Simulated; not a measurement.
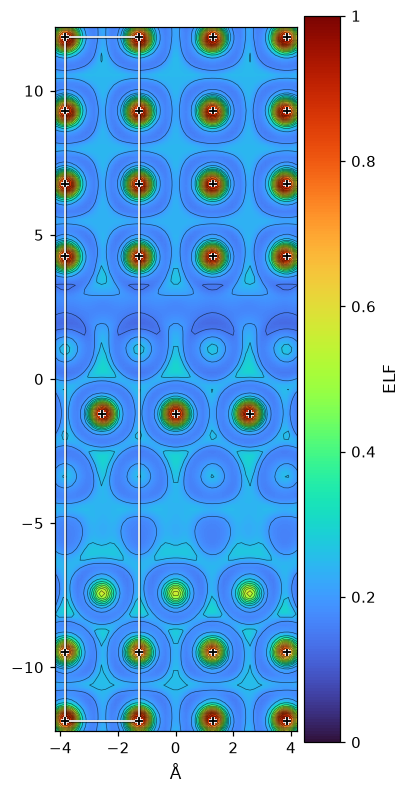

The electron localisation function on a plane through atoms (crosses mark nuclei in the plane).

All numbers below come from an electronic-structure code, DFT PBE, scalar-relativistic, plane waves, PAW.

Candidates:
A. Cu (interface cell), a = 2.57 Å, b = 7.70 Å, c = 22.43 Å, α = 90.00°, β = 90.00°, γ = 90.00°. Computed without spin polarisation.
B. AlN, a = 4.37 Å, b = 4.37 Å, c = 4.37 Å, α = 90.00°, β = 90.00°, γ = 90.00°. Space group F-43m; a cell that goes back to a database of computed crystals (as listed there, or changed since), not necessarily the ambient phase; computed pressure about 5 GPa in this cell.

Question: Which candidate gave the map?

Answer: Candidate A: Cu on the (011) plane of the calculation cell, which holds Cu. Cu–Cu (2.38 Å): the ELF is about 0.20 at the midpoint (no localised pair shows between them). Cu–Cu (2.52 Å): the ELF is about 0.20 at the midpoint (no shared electron pair shows on this line).

Wall-clock times: PBE single point (2 atoms), 0.73 s on one thread; PBE cell relaxation (36 atoms), 29 min on 4 threads. They ran on Intel Xeon 6975P-C (Granite Rapids). Each time covers all that its run computed. The hosts were shared, so the times are rough. The program was a development build.
